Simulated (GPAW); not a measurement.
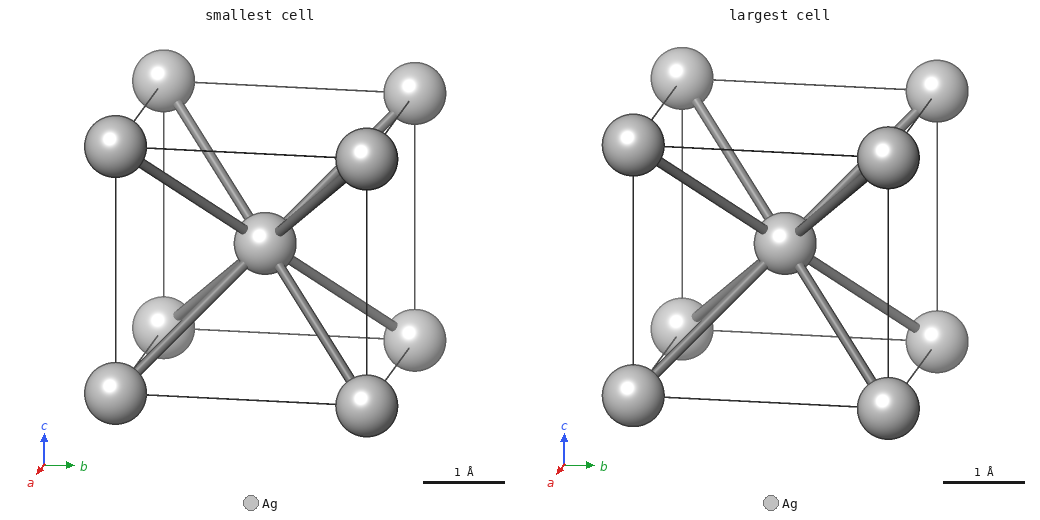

Ag, body-centred cubic (W type), space group Im-3m (No. 229), relaxed (cell and atoms, zero pressure) with five choices of dispersion term on top of PBEsol; the smallest and the largest of the relaxed conventional cells are drawn to one scale (sticks follow a distance rule). The start was a structure listed in the Materials Project. This isn't the form of Ag at room conditions, which is fcc.

Alike in all runs: GPAW 26.7.0; functional PBEsol; potentials PAW data sets generated in the run's folder for this functional; cutoff 600 eV; k mesh 11 × 11 × 11 on the run's cell of 1 atom; occupations fermi-dirac, width 0.05 eV; no spin polarisation; no spin-orbit coupling. All runs are metallic.

| level | volume (Å³/atom) | a (Å) |
| --- | --- | --- |
| D3(BJ) | 16.05 | 3.178 |
| D3(BJ)-ATM | 16.24 | 3.191 |
| D3 | 16.32 | 3.196 |
| D4 | 16.39 | 3.200 |
| none | ? | ? |

### Fill in the row of none.

Volume 16.80 Å³/atom; a 3.227 Å. That is the largest volume of all.

### Order the levels by the relaxed volume, smallest first.

D3(BJ) (16.05 Å³/atom), D3(BJ)-ATM (16.24 Å³/atom), D3 (16.32 Å³/atom), D4 (16.39 Å³/atom), none (16.80 Å³/atom). Rows within a few tenths of a per cent can't be told apart.

Caveat: the grids may change between steps; the relaxed volumes lie -12 to -7 % from the starting cell; pairwise dispersion terms can overbind metals strongly.

Run times: 5 timed runs behind this took 34 to 77 s of wall time each (median 71 s), on one thread of Arm Neoverse N1 or Arm Neoverse V2. Among them: PBEsol+D3 cell relaxation, 34 s; PBEsol+D4 cell relaxation, 71 s; PBEsol cell relaxation, 74 s; PBEsol+D3(BJ) cell relaxation, 77 s. The times give a sense of scale, and aren't a controlled comparison. The hosts were shared, so the times are rough.
